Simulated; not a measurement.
Molecular dynamics, with input and output: WS$_{2}$ (part 2 of 2)

Continued. System: WS$_{2}$ (R3m, 3 atoms in the cell). Method: DFT, r2SCAN, plane waves, PAW, no spin polarisation; cutoff 500 eV, 6×6×6 k-mesh, Fermi–Dirac smearing of 0.146 eV. The structure derives from an entry of the Crystallography Open Database. The geometry comes from this level: r2scan-rvv10. It belongs to a series of runs on one base structure; here: NVT, Langevin thermostat at 1700 K.

Geometry of the input (Å; fractional positions):
```
1.5859  0.9156  6.2375
-1.5859  0.9156  6.2375
0.0000  -1.8312  6.2375
W  0.0007  0.0007  0.0007
S  0.2506  0.2506  0.2506
S  0.4175  0.4175  0.4175
```

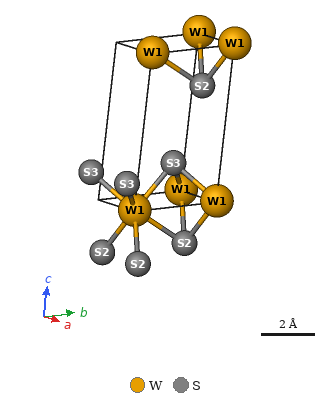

Fig. 1: The geometry at step 20 of the log (ball-and-stick view of the reduced cell, seen slightly off an axis; bonded neighbours outside the cell are drawn too; atoms are numbered from 1 in the order of the input).

**Output, continued**
```
--- Forces (eV/Å), atoms counted from 1 ---
  atom   1  W     -0.67779700    -0.83126645     4.08512399
  atom   2  S      0.58991945     0.81212584    -2.13352391
  atom   3  S      0.08788674     0.01914341    -1.95161446
  max |Σ_I F_I| component: 1.44e-5 eV/Å
--- MD trajectory: 40 steps, t = 0.0 → 60.0 fs ---
  final state: T = 605.9 K   F+E_penalty+E_count = -12211.34628384 eV   E_kin = 0.234952 eV
```

**Trajectory as extended XYZ (Å, eV, eV/Å), 41 frames, from step=0 to step=40**
```
3
Lattice="1.5859 0.9156 6.2375 -1.5859 0.9156 6.2375 0.0000 -1.8312 6.2375" Properties=species:S:1:pos:R:3:forces:R:3 step=0 time_fs=0.0 energy=-12211.63603 temperature=1133.3
W     0.0000    0.0000    0.0125    0.0000   0.0000  -0.0006
S     0.0000    0.0000    4.6885    0.0000   0.0000   0.0489
S     0.0000    0.0000    7.8120    0.0000   0.0000  -0.0483
3
Lattice="1.5859 0.9156 6.2375 -1.5859 0.9156 6.2375 0.0000 -1.8312 6.2375" Properties=species:S:1:pos:R:3:forces:R:3 step=1 time_fs=1.5 energy=-12211.63034 temperature=1187.7
W     0.0000   -0.0030    0.0163   -0.0133   0.2808  -0.5060
S     0.0023    0.0068    4.6782   -0.0238  -0.1064   0.2762
S    -0.0033    0.0125    7.7998    0.0370  -0.1744   0.2297
3
Lattice="1.5859 0.9156 6.2375 -1.5859 0.9156 6.2375 0.0000 -1.8312 6.2375" Properties=species:S:1:pos:R:3:forces:R:3 step=2 time_fs=3.0 energy=-12211.61317 temperature=1097.2
W    -0.0001   -0.0057    0.0196   -0.0414   0.5491  -1.0257
S     0.0046    0.0145    4.6676   -0.0478  -0.2127   0.4860
S    -0.0076    0.0232    7.7863    0.0892  -0.3364   0.5397
3
Lattice="1.5859 0.9156 6.2375 -1.5859 0.9156 6.2375 0.0000 -1.8312 6.2375" Properties=species:S:1:pos:R:3:forces:R:3 step=3 time_fs=4.5 energy=-12211.58772 temperature=905.8
W    -0.0003   -0.0084    0.0216   -0.0845   0.8072  -1.4842
S     0.0066    0.0246    4.6582   -0.0690  -0.3348   0.6457
S    -0.0126    0.0307    7.7729    0.1535  -0.4724   0.8385
3
Lattice="1.5859 0.9156 6.2375 -1.5859 0.9156 6.2375 0.0000 -1.8312 6.2375" Properties=species:S:1:pos:R:3:forces:R:3 step=4 time_fs=6.0 energy=-12211.55877 temperature=729.2
W     0.0000   -0.0114    0.0225   -0.1209   1.0228  -1.8686
S     0.0090    0.0349    4.6495   -0.0906  -0.4548   0.7697
S    -0.0162    0.0340    7.7607    0.2115  -0.5680   1.0989
3
Lattice="1.5859 0.9156 6.2375 -1.5859 0.9156 6.2375 0.0000 -1.8312 6.2375" Properties=species:S:1:pos:R:3:forces:R:3 step=5 time_fs=7.5 energy=-12211.52789 temperature=688.4
W     0.0011   -0.0151    0.0230   -0.1525   1.1932  -2.2124
S     0.0114    0.0440    4.6402   -0.1034  -0.5605   0.8949
S    -0.0180    0.0340    7.7502    0.2559  -0.6327   1.3175
3
Lattice="1.5859 0.9156 6.2375 -1.5859 0.9156 6.2375 0.0000 -1.8312 6.2375" Properties=species:S:1:pos:R:3:forces:R:3 step=6 time_fs=9.0 energy=-12211.49291 temperature=652.9
W     0.0020   -0.0192    0.0240   -0.2065   1.3447  -2.5553
S     0.0115    0.0516    4.6324   -0.0950  -0.6521   0.9985
S    -0.0198    0.0329    7.7395    0.3015  -0.6926   1.5567
3
Lattice="1.5859 0.9156 6.2375 -1.5859 0.9156 6.2375 0.0000 -1.8312 6.2375" Properties=species:S:1:pos:R:3:forces:R:3 step=7 time_fs=10.5 energy=-12211.45606 temperature=567.8
W     0.0023   -0.0233    0.0250   -0.2645   1.4965  -2.8616
S     0.0092    0.0592    4.6268   -0.0714  -0.7422   1.0601
S    -0.0214    0.0317    7.7290    0.3360  -0.7543   1.8014
3
Lattice="1.5859 0.9156 6.2375 -1.5859 0.9156 6.2375 0.0000 -1.8312 6.2375" Properties=species:S:1:pos:R:3:forces:R:3 step=8 time_fs=12.0 energy=-12211.42128 temperature=457.2
W     0.0012   -0.0273    0.0259   -0.2760   1.6382  -3.1103
S     0.0071    0.0667    4.6205   -0.0619  -0.8248   1.1344
S    -0.0222    0.0308    7.7215    0.3381  -0.8134   1.9759
3
Lattice="1.5859 0.9156 6.2375 -1.5859 0.9156 6.2375 0.0000 -1.8312 6.2375" Properties=species:S:1:pos:R:3:forces:R:3 step=9 time_fs=13.5 energy=-12211.39021 temperature=382.2
W    -0.0007   -0.0309    0.0271   -0.2597   1.7747  -3.2989
S     0.0047    0.0737    4.6141   -0.0572  -0.8964   1.2250
S    -0.0222    0.0312    7.7177    0.3169  -0.8783   2.0739
3
Lattice="1.5859 0.9156 6.2375 -1.5859 0.9156 6.2375 0.0000 -1.8312 6.2375" Properties=species:S:1:pos:R:3:forces:R:3 step=10 time_fs=15.0 energy=-12211.36495 temperature=347.1
W    -0.0020   -0.0340    0.0284   -0.2681   1.9104  -3.4068
S    -0.0006    0.0814    4.6095   -0.0197  -0.9695   1.2895
S    -0.0215    0.0323    7.7167    0.2878  -0.9408   2.1173
3
Lattice="1.5859 0.9156 6.2375 -1.5859 0.9156 6.2375 0.0000 -1.8312 6.2375" Properties=species:S:1:pos:R:3:forces:R:3 step=11 time_fs=16.5 energy=-12211.34485 temperature=386.9
W    -0.0031   -0.0366    0.0287   -0.3065   2.0615  -3.4307
S    -0.0077    0.0900    4.6068    0.0356  -1.0505   1.3111
S    -0.0215    0.0346    7.7170    0.2709  -1.0110   2.1196
3
Lattice="1.5859 0.9156 6.2375 -1.5859 0.9156 6.2375 0.0000 -1.8312 6.2375" Properties=species:S:1:pos:R:3:forces:R:3 step=12 time_fs=18.0 energy=-12211.32714 temperature=329.3
W    -0.0048   -0.0388    0.0294   -0.3526   2.2076  -3.4228
S    -0.0150    0.0983    4.6061    0.0882  -1.1278   1.3052
S    -0.0229    0.0375    7.7180    0.2644  -1.0798   2.1176
3
Lattice="1.5859 0.9156 6.2375 -1.5859 0.9156 6.2375 0.0000 -1.8312 6.2375" Properties=species:S:1:pos:R:3:forces:R:3 step=13 time_fs=19.5 energy=-12211.30899 temperature=321.5
W    -0.0070   -0.0408    0.0312   -0.3947   2.3093  -3.4578
S    -0.0225    0.1039    4.6057    0.1385  -1.1798   1.3167
S    -0.0246    0.0389    7.7189    0.2562  -1.1294   2.1411
3
Lattice="1.5859 0.9156 6.2375 -1.5859 0.9156 6.2375 0.0000 -1.8312 6.2375" Properties=species:S:1:pos:R:3:forces:R:3 step=14 time_fs=21.0 energy=-12211.29184 temperature=379.1
W    -0.0094   -0.0428    0.0333   -0.4334   2.3883  -3.4874
S    -0.0302    0.1091    4.6039    0.1867  -1.2236   1.3555
S    -0.0266    0.0394    7.7211    0.2467  -1.1646   2.1318
3
Lattice="1.5859 0.9156 6.2375 -1.5859 0.9156 6.2375 0.0000 -1.8312 6.2375" Properties=species:S:1:pos:R:3:forces:R:3 step=15 time_fs=22.5 energy=-12211.27568 temperature=438.2
W    -0.0118   -0.0452    0.0355   -0.4971   2.4514  -3.5012
S    -0.0377    0.1141    4.6019    0.2325  -1.2654   1.4004
S    -0.0304    0.0386    7.7244    0.2646  -1.1860   2.1008
3
Lattice="1.5859 0.9156 6.2375 -1.5859 0.9156 6.2375 0.0000 -1.8312 6.2375" Properties=species:S:1:pos:R:3:forces:R:3 step=16 time_fs=24.0 energy=-12211.26303 temperature=567.3
W    -0.0145   -0.0478    0.0376   -0.6072   2.4799  -3.5147
S    -0.0461    0.1162    4.6000    0.2798  -1.2870   1.4483
S    -0.0377    0.0365    7.7277    0.3274  -1.1929   2.0664
3
Lattice="1.5859 0.9156 6.2375 -1.5859 0.9156 6.2375 0.0000 -1.8312 6.2375" Properties=species:S:1:pos:R:3:forces:R:3 step=17 time_fs=25.5 energy=-12211.26171 temperature=517.4
W    -0.0176   -0.0499    0.0391   -0.7350   2.4787  -3.4622
S    -0.0553    0.1158    4.5999    0.3333  -1.2933   1.4710
S    -0.0462    0.0344    7.7326    0.4017  -1.1853   1.9912
3
Lattice="1.5859 0.9156 6.2375 -1.5859 0.9156 6.2375 0.0000 -1.8312 6.2375" Properties=species:S:1:pos:R:3:forces:R:3 step=18 time_fs=27.0 energy=-12211.27350 temperature=596.1
W    -0.0207   -0.0510    0.0399   -0.8670   2.4503  -3.3348
S    -0.0641    0.1129    4.6030    0.3853  -1.2875   1.4488
S    -0.0554    0.0324    7.7385    0.4817  -1.1628   1.8860
3
Lattice="1.5859 0.9156 6.2375 -1.5859 0.9156 6.2375 0.0000 -1.8312 6.2375" Properties=species:S:1:pos:R:3:forces:R:3 step=19 time_fs=28.5 energy=-12211.29435 temperature=467.7
W    -0.0238   -0.0512    0.0400   -0.9778   2.3857  -3.1646
S    -0.0726    0.1084    4.6071    0.4377  -1.2675   1.4096
S    -0.0633    0.0299    7.7449    0.5401  -1.1182   1.7550
3
Lattice="1.5859 0.9156 6.2375 -1.5859 0.9156 6.2375 0.0000 -1.8312 6.2375" Properties=species:S:1:pos:R:3:forces:R:3 step=20 time_fs=30.0 energy=-12211.31821 temperature=551.1
W    -0.0268   -0.0508    0.0401   -1.0451   2.2928  -2.9900
S    -0.0814    0.1024    4.6102    0.4946  -1.2301   1.3938
S    -0.0680    0.0275    7.7524    0.5505  -1.0627   1.5962
3
Lattice="1.5859 0.9156 6.2375 -1.5859 0.9156 6.2375 0.0000 -1.8312 6.2375" Properties=species:S:1:pos:R:3:forces:R:3 step=21 time_fs=31.5 energy=-12211.34029 temperature=758.7
W    -0.0301   -0.0496    0.0408   -1.1199   2.1859  -2.8102
S    -0.0916    0.0961    4.6121    0.5597  -1.1804   1.4079
S    -0.0730    0.0261    7.7620    0.5602  -1.0056   1.4023
3
Lattice="1.5859 0.9156 6.2375 -1.5859 0.9156 6.2375 0.0000 -1.8312 6.2375" Properties=species:S:1:pos:R:3:forces:R:3 step=22 time_fs=33.0 energy=-12211.36610 temperature=865.1
W    -0.0338   -0.0482    0.0417   -1.1850   2.0848  -2.5627
S    -0.1006    0.0897    4.6163    0.6134  -1.1331   1.3957
S    -0.0788    0.0254    7.7741    0.5717  -0.9517   1.1670
3
Lattice="1.5859 0.9156 6.2375 -1.5859 0.9156 6.2375 0.0000 -1.8312 6.2375" Properties=species:S:1:pos:R:3:forces:R:3 step=23 time_fs=34.5 energy=-12211.39776 temperature=1023.6
W    -0.0380   -0.0464    0.0419   -1.2085   1.9770  -2.2689
S    -0.1071    0.0804    4.6217    0.6392  -1.0651   1.3677
S    -0.0841    0.0267    7.7876    0.5693  -0.9119   0.9012
3
Lattice="1.5859 0.9156 6.2375 -1.5859 0.9156 6.2375 0.0000 -1.8312 6.2375" Properties=species:S:1:pos:R:3:forces:R:3 step=24 time_fs=36.0 energy=-12211.43064 temperature=1115.4
W    -0.0424   -0.0438    0.0418   -1.2079   1.8296  -1.9589
S    -0.1123    0.0697    4.6270    0.6505  -0.9752   1.3458
S    -0.0890    0.0274    7.8020    0.5574  -0.8544   0.6130
3
Lattice="1.5859 0.9156 6.2375 -1.5859 0.9156 6.2375 0.0000 -1.8312 6.2375" Properties=species:S:1:pos:R:3:forces:R:3 step=25 time_fs=37.5 energy=-12211.46088 temperature=945.0
W    -0.0464   -0.0409    0.0414   -1.1828   1.6663  -1.6157
S    -0.1163    0.0597    4.6325    0.6572  -0.8851   1.3166
S    -0.0919    0.0269    7.8175    0.5256  -0.7812   0.2992
3
Lattice="1.5859 0.9156 6.2375 -1.5859 0.9156 6.2375 0.0000 -1.8312 6.2375" Properties=species:S:1:pos:R:3:forces:R:3 step=26 time_fs=39.0 energy=-12211.48821 temperature=945.2
W    -0.0497   -0.0383    0.0406   -1.1461   1.4859  -1.2508
S    -0.1187    0.0504    4.6388    0.6581  -0.7997   1.2607
S    -0.0936    0.0235    7.8328    0.4880  -0.6861  -0.0099
3
Lattice="1.5859 0.9156 6.2375 -1.5859 0.9156 6.2375 0.0000 -1.8312 6.2375" Properties=species:S:1:pos:R:3:forces:R:3 step=27 time_fs=40.5 energy=-12211.51347 temperature=1212.9
W    -0.0535   -0.0360    0.0399   -1.0956   1.2759  -0.8620
S    -0.1201    0.0414    4.6470    0.6468  -0.7143   1.1740
S    -0.0955    0.0163    7.8483    0.4487  -0.5615  -0.3120
3
Lattice="1.5859 0.9156 6.2375 -1.5859 0.9156 6.2375 0.0000 -1.8312 6.2375" Properties=species:S:1:pos:R:3:forces:R:3 step=28 time_fs=42.0 energy=-12211.53316 temperature=1441.3
W    -0.0584   -0.0341    0.0391   -1.0234   1.0691  -0.4312
S    -0.1219    0.0318    4.6569    0.6307  -0.6258   1.0550
S    -0.0967    0.0087    7.8651    0.3927  -0.4432  -0.6237
3
Lattice="1.5859 0.9156 6.2375 -1.5859 0.9156 6.2375 0.0000 -1.8312 6.2375" Properties=species:S:1:pos:R:3:forces:R:3 step=29 time_fs=43.5 energy=-12211.54649 temperature=1288.3
W    -0.0635   -0.0325    0.0381   -0.9360   0.8820   0.0219
S    -0.1239    0.0226    4.6690    0.6151  -0.5424   0.8867
S    -0.0960    0.0016    7.8812    0.3209  -0.3398  -0.9086
3
Lattice="1.5859 0.9156 6.2375 -1.5859 0.9156 6.2375 0.0000 -1.8312 6.2375" Properties=species:S:1:pos:R:3:forces:R:3 step=30 time_fs=45.0 energy=-12211.55182 temperature=1360.4
W    -0.0684   -0.0307    0.0375   -0.8569   0.7104   0.4577
S    -0.1268    0.0127    4.6820    0.6083  -0.4462   0.6979
S    -0.0944   -0.0030    7.8964    0.2486  -0.2642  -1.1557
3
Lattice="1.5859 0.9156 6.2375 -1.5859 0.9156 6.2375 0.0000 -1.8312 6.2375" Properties=species:S:1:pos:R:3:forces:R:3 step=31 time_fs=46.5 energy=-12211.55076 temperature=1162.1
W    -0.0732   -0.0292    0.0376   -0.7991   0.5502   0.8529
S    -0.1309    0.0013    4.6954    0.6121  -0.3329   0.4985
S    -0.0930   -0.0054    7.9098    0.1869  -0.2173  -1.3514
3
Lattice="1.5859 0.9156 6.2375 -1.5859 0.9156 6.2375 0.0000 -1.8312 6.2375" Properties=species:S:1:pos:R:3:forces:R:3 step=32 time_fs=48.0 energy=-12211.54546 temperature=1264.0
W    -0.0780   -0.0287    0.0382   -0.7468   0.3983   1.2221
S    -0.1344   -0.0107    4.7094    0.6075  -0.2128   0.2845
S    -0.0928   -0.0074    7.9217    0.1393  -0.1855  -1.5066
3
Lattice="1.5859 0.9156 6.2375 -1.5859 0.9156 6.2375 0.0000 -1.8312 6.2375" Properties=species:S:1:pos:R:3:forces:R:3 step=33 time_fs=49.5 energy=-12211.53363 temperature=1166.0
W    -0.0823   -0.0278    0.0391   -0.7070   0.2322   1.5986
S    -0.1374   -0.0230    4.7240    0.6036  -0.0775   0.0549
S    -0.0930   -0.0092    7.9339    0.1034  -0.1547  -1.6535
3
Lattice="1.5859 0.9156 6.2375 -1.5859 0.9156 6.2375 0.0000 -1.8312 6.2375" Properties=species:S:1:pos:R:3:forces:R:3 step=34 time_fs=51.0 energy=-12211.51783 temperature=988.5
W    -0.0856   -0.0270    0.0403   -0.6913   0.0597   1.9537
S    -0.1407   -0.0349    4.7388    0.6120   0.0638  -0.1894
S    -0.0935   -0.0113    7.9442    0.0793  -0.1235  -1.7644
3
Lattice="1.5859 0.9156 6.2375 -1.5859 0.9156 6.2375 0.0000 -1.8312 6.2375" Properties=species:S:1:pos:R:3:forces:R:3 step=35 time_fs=52.5 energy=-12211.49794 temperature=1236.1
W    -0.0893   -0.0273    0.0417   -0.6897  -0.1027   2.3102
S    -0.1444   -0.0463    4.7545    0.6224   0.1976  -0.4595
S    -0.0957   -0.0145    7.9535    0.0673  -0.0949  -1.8507
3
Lattice="1.5859 0.9156 6.2375 -1.5859 0.9156 6.2375 0.0000 -1.8312 6.2375" Properties=species:S:1:pos:R:3:forces:R:3 step=36 time_fs=54.0 energy=-12211.47197 temperature=977.2
W    -0.0929   -0.0283    0.0429   -0.7040  -0.2575   2.6819
S    -0.1485   -0.0570    4.7706    0.6399   0.3245  -0.7535
S    -0.0987   -0.0185    7.9624    0.0641  -0.0669  -1.9284
3
Lattice="1.5859 0.9156 6.2375 -1.5859 0.9156 6.2375 0.0000 -1.8312 6.2375" Properties=species:S:1:pos:R:3:forces:R:3 step=37 time_fs=55.5 energy=-12211.44700 temperature=854.2
W    -0.0957   -0.0291    0.0440   -0.7192  -0.4039   3.0257
S    -0.1509   -0.0661    4.7871    0.6499   0.4446  -1.0724
S    -0.1020   -0.0223    7.9677    0.0693  -0.0408  -1.9533
3
Lattice="1.5859 0.9156 6.2375 -1.5859 0.9156 6.2375 0.0000 -1.8312 6.2375" Properties=species:S:1:pos:R:3:forces:R:3 step=38 time_fs=57.0 energy=-12211.41826 temperature=944.2
W    -0.0984   -0.0288    0.0452   -0.7203  -0.5579   3.3826
S    -0.1512   -0.0740    4.8049    0.6375   0.5767  -1.4312
S    -0.1062   -0.0247    7.9716    0.0828  -0.0188  -1.9514
3
Lattice="1.5859 0.9156 6.2375 -1.5859 0.9156 6.2375 0.0000 -1.8312 6.2375" Properties=species:S:1:pos:R:3:forces:R:3 step=39 time_fs=58.5 energy=-12211.38084 temperature=802.0
W    -0.1011   -0.0277    0.0464   -0.7177  -0.7086   3.7577
S    -0.1517   -0.0805    4.8226    0.6265   0.7098  -1.7952
S    -0.1100   -0.0258    7.9765    0.0912  -0.0012  -1.9626
3
Lattice="1.5859 0.9156 6.2375 -1.5859 0.9156 6.2375 0.0000 -1.8312 6.2375" Properties=species:S:1:pos:R:3:forces:R:3 step=40 time_fs=60.0 energy=-12211.34628 temperature=605.9
W    -0.1035   -0.0270    0.0477   -0.6778  -0.8313   4.0851
S    -0.1500   -0.0846    4.8390    0.5899   0.8121  -2.1335
S    -0.1121   -0.0277    7.9798    0.0879   0.0191  -1.9516
```

**Key numbers**

| quantity | value |
| --- | --- |
| outcome | finished |
| mean temperature over the second half | 1024 K |
| trajectory | 40 steps, 60 fs |
| ensemble | nvt_langevin |
| temperature in the input | 1700 K |
| time step | 1.5 fs |
| space group of the start (tolerance 0.01 Å) | R3m (160) |
| electrons treated | 26 |
| potential energy (free energy of the electrons) (last step) | −12211.3463 eV |
| Fermi energy (last step) | 11.674 eV |
| largest force (length of the vector) (last step) | 4.224 eV/Å |
| wall time | 2.6 min (CPU time 10 min) |
| peak memory | 0.63 GiB |

Spin–orbit coupling is left out, which matters for W. So short a trajectory is not equilibrated. The logged temperature at the start can lie below the typed one, since it is counted over all degrees of freedom. The mean temperature stays far from the 1700 K of the thermostat over the second half: the run isn't equilibrated.

Hardware: 4 threads of Arm Neoverse V2. The host was shared with other jobs. The program was a development build.
